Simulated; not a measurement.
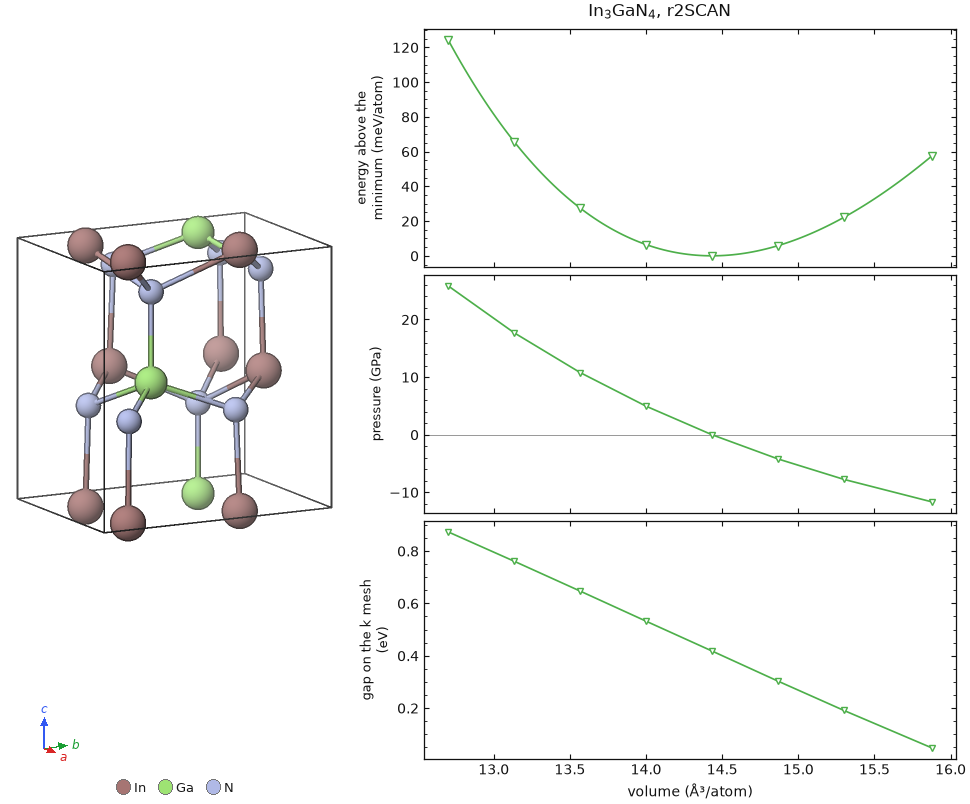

The picture above shows the energy above the minimum, pressure and gap on the k mesh against volume for In₃GaN₄, space group P6_3mc (No. 186). The conventional cell is drawn beside the plot.

Cell as given: a = 6.906 Å, b = 6.906 Å, c = 5.590 Å, α = 90.00°, β = 90.00°, γ = 120.00°; 16 atoms.

How it was computed, with an electronic-structure code: third-order Birch-Murnaghan fit to density functional energies at scaled volumes of the given relaxed cell, shape and atoms relaxed at each volume (as far as symmetry leaves them free); energies count from the fitted minimum; plane waves with PAW datasets, Γ-centred k mesh. Level: r2SCAN, no spin polarisation.

```json
{"setting": "wave cutoff", "value": "500 eV"}
{"setting": "k mesh", "value": "6×6×6"}
{"setting": "occupations", "value": "Gaussian"}
{"setting": "smearing width", "value": "0.01 eV"}
```

Question: How stiff is the solid, and where is its volume at rest?

Answer: A third-order Birch–Murnaghan fit gives V0 = 14.43 Å³/atom, B0 = 152 GPa and B′ = 4.5.

Question: Read off the course of the pressure.

Answer: It falls from 25.83 GPa at volume 12.701 Å³/atom to −11.66 GPa at 15.876 Å³/atom, and changes sign near 14.43 Å³/atom.

Question: How does the gap on the k mesh respond?

Answer: It stays open and runs from 0.873 eV at volume 12.701 Å³/atom to 0.048 eV at 15.876 Å³/atom.

Limits of the calculation: a crossing between the sampled k points may be missed.

Wall time of the runs with 16 atoms in the input, where recorded: r2SCAN fixed-volume relaxation (7 runs), 74 to 96 s each; r2SCAN cell relaxation, 2.2 min. They ran on 4 threads of Intel Xeon Platinum 8488C (Sapphire Rapids). Launch command: `dft run input.yaml --threads 4 --pin off --max-ram 10240MiB --backend cpu --events-out ev --progress --plain --runs-dir out`. This isn't a like-for-like benchmark. The hosts were shared with other jobs. The program was a development build.
